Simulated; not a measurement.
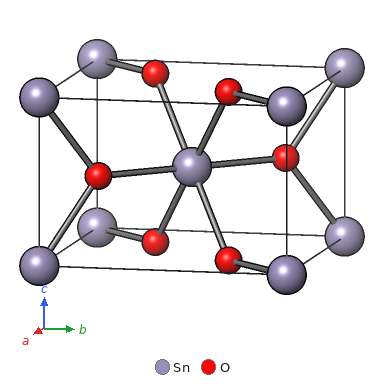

System: SnO₂, space group P4_2/mnm (No. 136). The picture shows the conventional cell.

The cell holds 6 atoms.

How it was computed, with an electronic-structure code: volume and cell lengths of one structure relaxed by several density functionals; plane waves with PAW datasets, Γ-centred k mesh. All runs: no spin polarisation.

```tsv
setting	value
occupations	Gaussian
smearing width	0.02 eV
```

The space group named is that of the starting cell.

Predict the volume by functional. The cases: PBE+D3(BJ); PBE; LDA.

LDA gives 11.858 Å³/atom, PBE+D3(BJ) 12.371 Å³/atom and PBE 12.577 Å³/atom.

```csv
functional,volume (Å³/atom),gap on the k mesh (eV)
PBE+D3(BJ),12.371,0.837
PBE,12.577,0.680
LDA,11.858,1.161
```

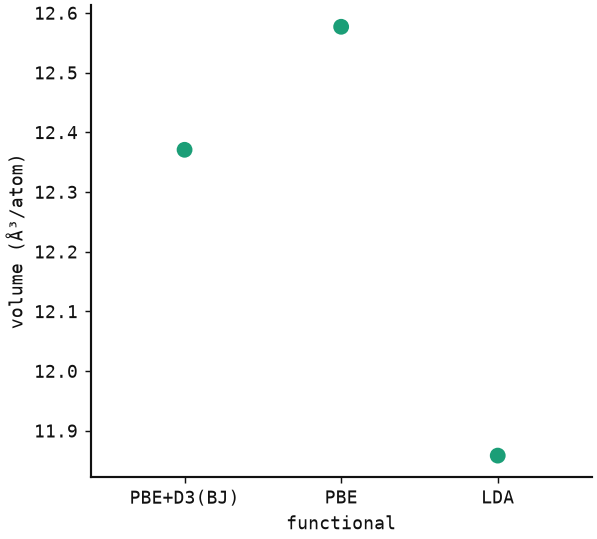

Keep in mind: a crossing between the sampled k points may be missed.

Run times: 3 of the runs behind this (inputs of 6 atoms) took 6.5 to 33 s of wall time each, on 1 to 4 threads of Arm Neoverse V1 or Intel Xeon Platinum 8488C (Sapphire Rapids). The hosts were shared, and the program was a development build.
